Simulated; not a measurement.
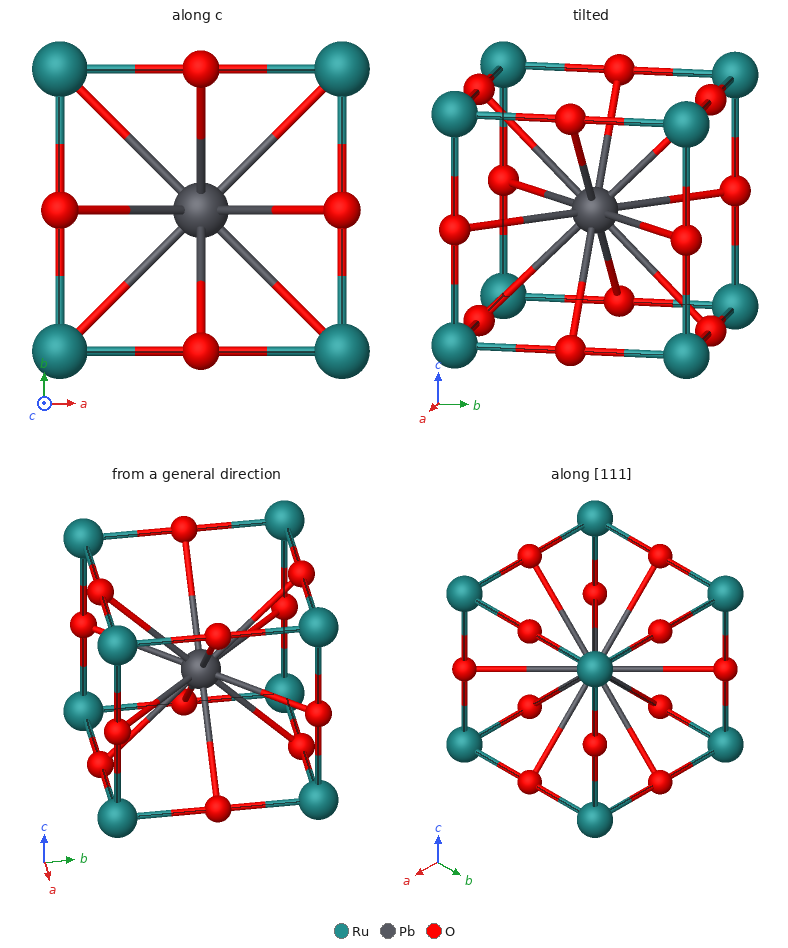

The figure gives a ball-and-stick picture of the atoms, viewed along the c axis, slightly off an axis, from a general direction and along [111]. The outline marks the conventional unit cell.

Sticks mark O–Pb up to 3.25 Å, O–Ru up to 2.52 Å (cut-off distances).

Question: What composition does the cell have?

Answer: RuPbO3. The cell holds 1 Ru, 1 Pb, 3 O, counting shared atoms by their share.

Question: Identify the Bravais lattice.

Answer: Primitive cubic.

Question: Give the prototype.

Answer: Cubic perovskite.

Question: How do the bonded atoms link up through the crystal?

Answer: The bonds build a three-dimensional framework.

It derives from a structure listed in the Materials Project. Earlier steps of the study may have refined or changed the cell and positions. An electronic-structure calculation with the program was run on it.

Time and hardware: a run of the PBE single point behind this (5 atoms in its input) took 9.6 s of wall time on one thread of Intel Xeon Platinum 8259CL (Skylake/Cascade Lake), with a peak memory of 0.39 GiB. The host was shared, so the time is rough. The program was a development build.
